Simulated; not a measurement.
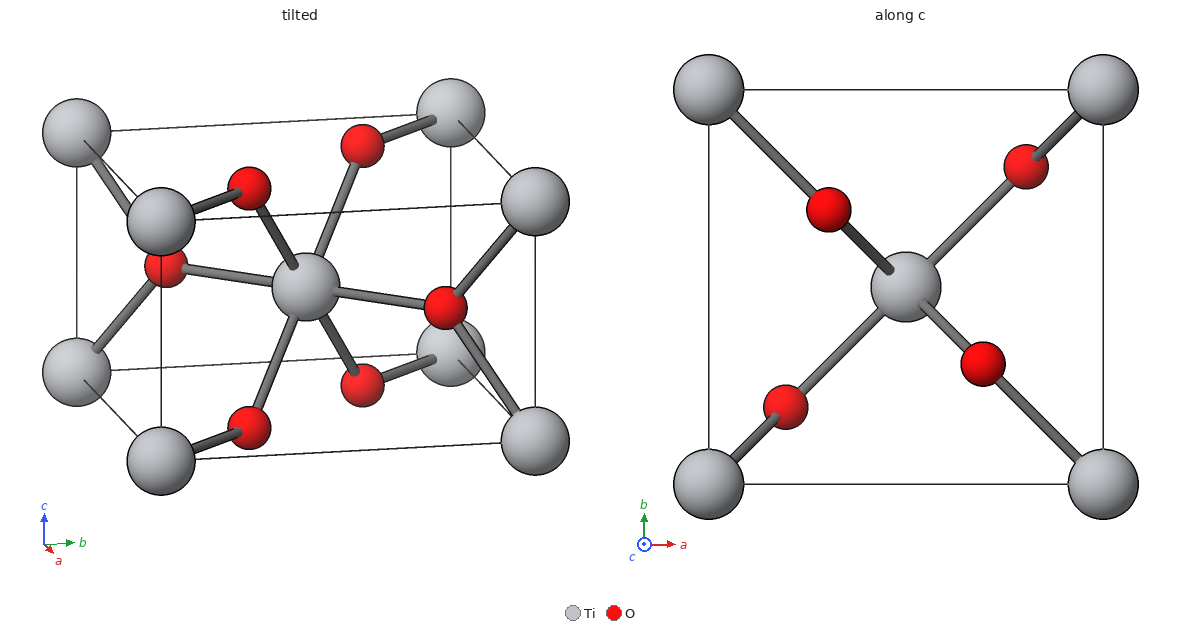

The figure gives a ball-and-stick picture of the atoms, viewed slightly off an axis and along the c axis. The outline marks the conventional unit cell.

TiO$_{2}$, rutile, space group P4_2/mnm (No. 136), a = 4.597 Å, b = 4.597 Å, c = 2.954 Å, α = 90.00°, β = 90.00°, γ = 90.00°. Starting structure: a structure listed in the Materials Project. Earlier steps of the study, as a rule a relaxation of our own, may have changed the cell and positions, so they can lie some per cent off the listed ones. The program was used for an electronic-structure calculation on it.

This one geometry was computed with an electronic-structure code (DFT, plane waves, PAW) at four levels of theory: PBE0, r2SCAN, PBE and HSE06. It was relaxed beforehand with r2SCAN.

Question: Which level gives the highest pressure at this volume, and what does that say about its equilibrium volume?

Answer: Highest: PBE (5.2 GPa), which points to the largest equilibrium volume. Lowest, with the smallest volume: PBE0 (-3.0 GPa) and HSE06 (-2.8 GPa). Levels within 0.5 GPa of each other can't be told apart.

Question: How does the band gap change with the level of theory?

Answer: PBE: a gap of 1.89 eV, direct; r2SCAN: a gap of 2.22 eV, direct; HSE06: a gap of 3.38 eV, direct; PBE0: a gap of 4.14 eV, direct.

Question: Collect the results in a table.

Answer:
| level | cutoff (eV) | k-mesh of the run's cell | gap (eV) | pressure (GPa) |
| --- | --- | --- | --- | --- |
| PBE0 | 420 | 4×4×4 | 4.14 | -3.0 |
| r2SCAN | 500 | 6×6×6 | 2.22 | 0.0 |
| PBE | 420 | 6×6×6 | 1.89 | 5.2 |
| HSE06 | 420 | 4×4×4 | 3.38 | -2.8 |

Gaps are taken on the k-mesh, the band path or extra points of each run.

Wall times with 12 atoms in the input: PBE band structure, 5.1 s; r2SCAN single point, 7.2 s; PBE0 single point, 67 s; HSE06 single point, 71 s. They ran on one NVIDIA H100 GPU, with 2 threads of AMD EPYC 7R13 (Zen 3). Each time covers all that its run computed. The hosts were shared, and the program was a development build.
